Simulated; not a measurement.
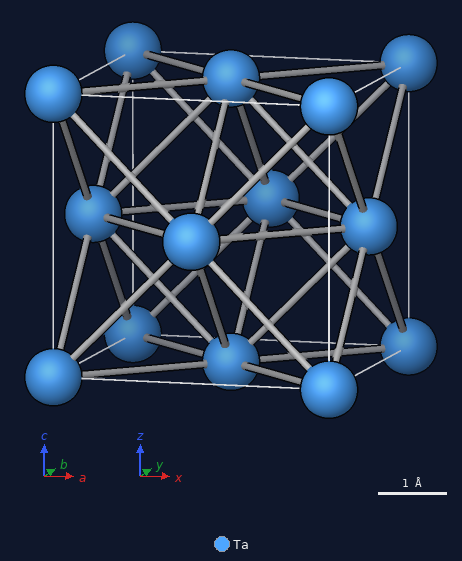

Solid Ta (Fm-3m): the cell is strained equally along x and y and separately along z, with the atoms kept at their fractional coordinates. x, y and z are the Cartesian axes of the input. The picture shows the reference cell. Style: ball-and-stick. Shown: the conventional cell (4 times the calculation's cell), slightly off an axis. Lengths and directions refer to the drawn axes.

These are results of DFT PBEsol, scalar-relativistic, plane waves, PAW, not measurements. Set-up: plane-wave cutoff 420 eV; k-point mesh 20 × 20 × 20; occupations gaussian; smearing width 0.15 eV; no spin polarisation. Energies (free energies at the smearing named) are counted from the cell as listed in its source, which wasn't relaxed.

Input
```yaml
crystal:
  lattice:
    - [0.0, 2.11, 2.11]
    - [2.11, 0.0, 2.11]
    - [2.11, 2.11, 0.0]
  atoms:
    - { symbol: Ta, position: [0.0, 0.0, 0.0] }
basis:
  ecutwfc: 420
kpoints:
  mp_grid: { grid: [20, 20, 20] }
hamiltonian:
  xc: pbesol
scf:
  occupations: { method: gaussian, width: 0.15 }
output:
  forces: true
  stress: true
  eigenvalues: true
  write_density: true
  write_potential: true
  elf: true
  volumetric_format: npy
```

Run as
```bash
dft run input.yaml --threads 1 --pin off --max-ram 2560MiB --backend cpu --events-out ev --progress --plain --runs-dir out
```

Question: What energies does the calculation give on a grid with rows −0.080, −0.040, 0.000, 0.040, 0.080 and columns −0.080, −0.040, 0.000, 0.040, 0.080 (strain along x and y; strain along z)?

Answer: Rows: strain along x and y; columns: strain along z; values in meV/atom.

```tsv
	−0.080	−0.040	0.000	0.040	0.080
−0.080	612	364	163	19	−68
−0.040	193	91	9	−41	−55
0.000	−31	−20	0	38	97
0.040	−85	9	113	223	345
0.080	2	156	323	493	666
```

In pairs of (strain along x and y; strain along z): the lowest computed point lies at (0.040, −0.080) (−85 meV/atom), the highest at (0.080, 0.080) (666 meV/atom). It lies on the edge of the grid, so the true minimum may be outside the range scanned. The pressure runs from −32.1 GPa at (0.080, 0.080) to 65.6 GPa at (−0.080, −0.080).

As a map, interpolated between the computed points (dots):

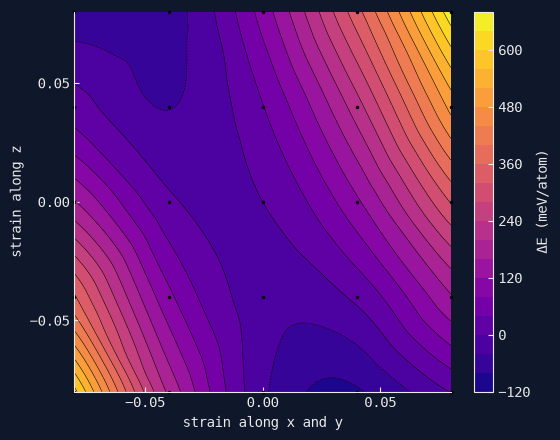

Timing: 25 of the runs behind this (PBEsol single point) needed 2.4 to 11 s of wall time each (median 7 s), on one thread of Arm Neoverse V1. The hosts were shared with other jobs. The program was a development build.
